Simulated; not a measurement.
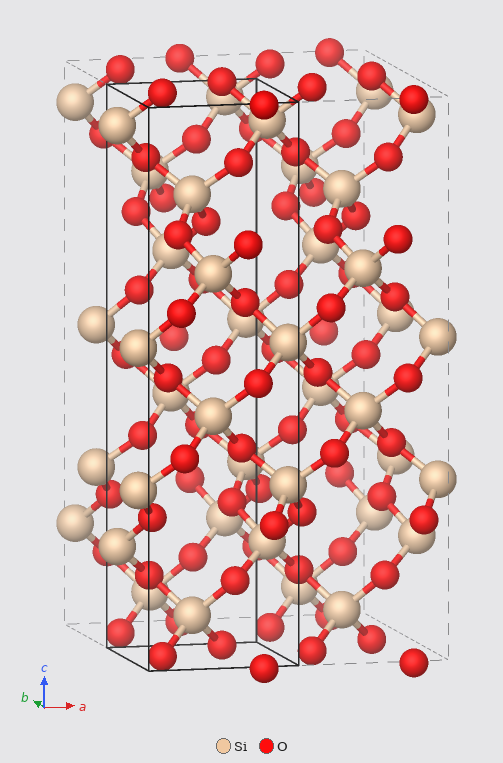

Drawn in the ball-and-stick manner and seen slightly off an axis. 2×2×1 cells are drawn; the solid outline is the conventional unit cell.

SiO2, space group I2_12_12_1 (No. 24), a = 4.19 Å, b = 4.55 Å, c = 15.41 Å, α = 90.00°, β = 90.00°, γ = 90.00°.

The numbers come from an electronic-structure code, DFT, r2SCAN, plane waves, PAW, using cutoff 500 eV, k-points about 0.25 Å⁻¹ apart, Fermi-Dirac smearing of 0.02 eV, no spin polarisation.

**What is the band gap, if any?**

An insulator at this level, with a gap of 6.19 eV, indirect; the smallest direct gap is 6.24 eV.

It goes back to a structure as deposited in the Crystallography Open Database. The structure drawn was relaxed with DFT, r2SCAN, plane waves, PAW.

The r2SCAN relaxation behind this (12 atoms in its input) took 2.4 min of wall time on one NVIDIA H100 GPU, with 2 threads of AMD EPYC 7R13 (Zen 3). The host was shared with other jobs. The program was a development build.
